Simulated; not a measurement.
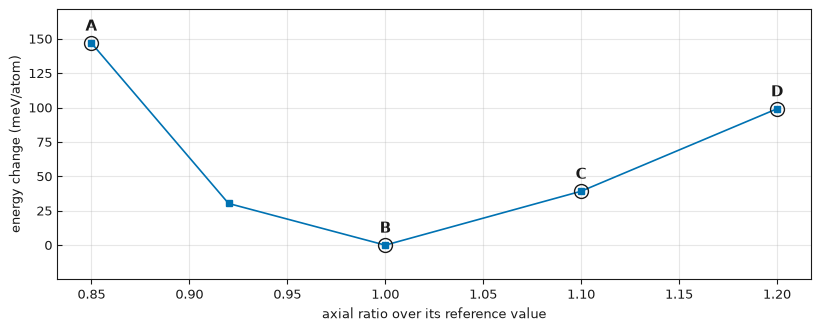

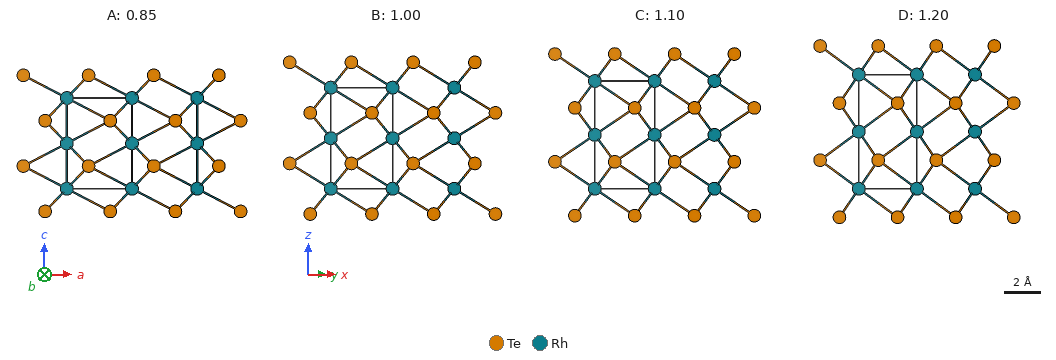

Energy scan for a crystal of TeRh (P6_3/mmc), in which the ratio of the cell's length along z to its lengths across, counted as 1 for the reference, is changed at fixed volume (a c/a path), with the atoms kept at their fractional coordinates. x, y and z are the Cartesian axes of the input. The lettered frames are marked on the plot. The picture is a ball-and-stick view of the cell of the calculation, repeated 2 × 1 × 1 with one cell outlined, seen along the b axis.

All numbers below come from DFT PBE, scalar-relativistic, plane waves, PAW. Set-up: plane-wave cutoff 420 eV; k-point mesh 15 × 15 × 10; occupations gaussian; smearing width 0.15 eV; no spin polarisation. Energies (free energies at the smearing named) are counted from the cell as listed in its source, which wasn't relaxed.

Describe the profile.

Of the computed points the lowest is at the relative ratio 1.00, 0.0 meV/atom. At the ends of the scan the energy is 146.9 meV/atom (0.85) and 99.1 meV/atom (1.20). The unrelaxed reference is under a pressure of 5.9 GPa. The distortion keeps the space group P6_3/mmc. At the relative ratio 1.20 the cell of the drawing goes a 3.990 → 3.755 Å, b 3.990 → 3.755 Å, c 5.660 → 6.392 Å.

The computed points:

| axial ratio over its reference value | energy change (meV/atom) |
| --- | --- |
| 0.85 | 146.9 |
| 0.92 | 30.3 |
| 1.00 | 0.0 |
| 1.10 | 39.2 |
| 1.20 | 99.1 |

Cost: 5 of the runs behind this (PBE single point; inputs of 4 atoms) took 37 to 41 s of wall time each (median 40 s), on one thread (processor not recorded). The program was a development build.
